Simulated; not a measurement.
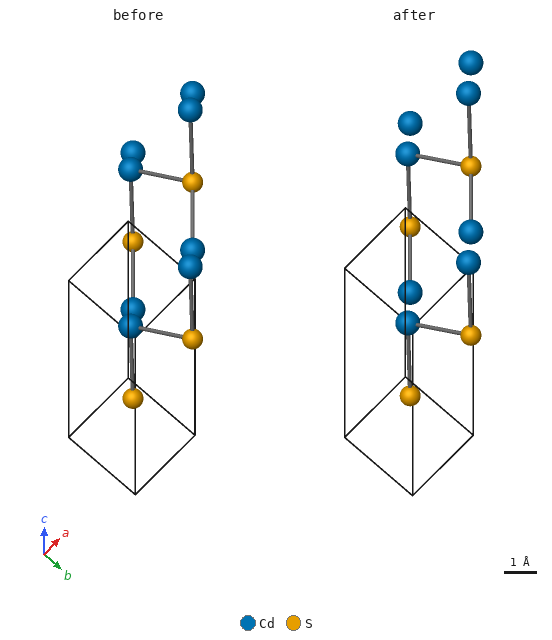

Left: a symmetric starting cell of Cd₂S. Right: the same structure after one change, at the same scale. Style: ball-and-stick. Shown: the cell of the calculation, repeated 2 × 1 × 2 with one cell outlined, from a free direction.

Level of theory: DFT PBEsol, scalar-relativistic, plane waves, PAW. (plane-wave cutoff 420 eV; k-point mesh 12 × 12 × 6; occupations gaussian; smearing width 0.05 eV; no spin polarisation)

Q: What was changed?

A: The cell is strained by +7.9 % along c and +1.9 % across it (volume +11.9 %) and atoms are displaced by up to 0.22 Å (root mean square over those that move 0.16 Å) relative to the cell: S 0.06 Å along −c. No relaxation follows. The starting cell wasn't computed here and needn't be at equilibrium, so the pressure needn't be due to the change alone.

Q: How do the computed properties respond?

A: The pressure is −4.4 GPa (not all of it need come from the change, since the unchanged cell can be under pressure at this level too). The principal stresses (compression positive) are −4.8 GPa along c and −4.2 GPa across it. The largest force is 0.9 eV/Å, on a Cd atom. The forces mostly point back along the displacements (cosine −0.73). Among the bonded contacts that change: Cd–S 2.515 → 2.434 Å, Cd–S 2.601 → 2.635 Å. The space group stays P3m1 (No. 156).

Run time: the PBEsol single point behind this (3 atoms in its input) took 27 s on one thread (processor not recorded). The program was a development build.
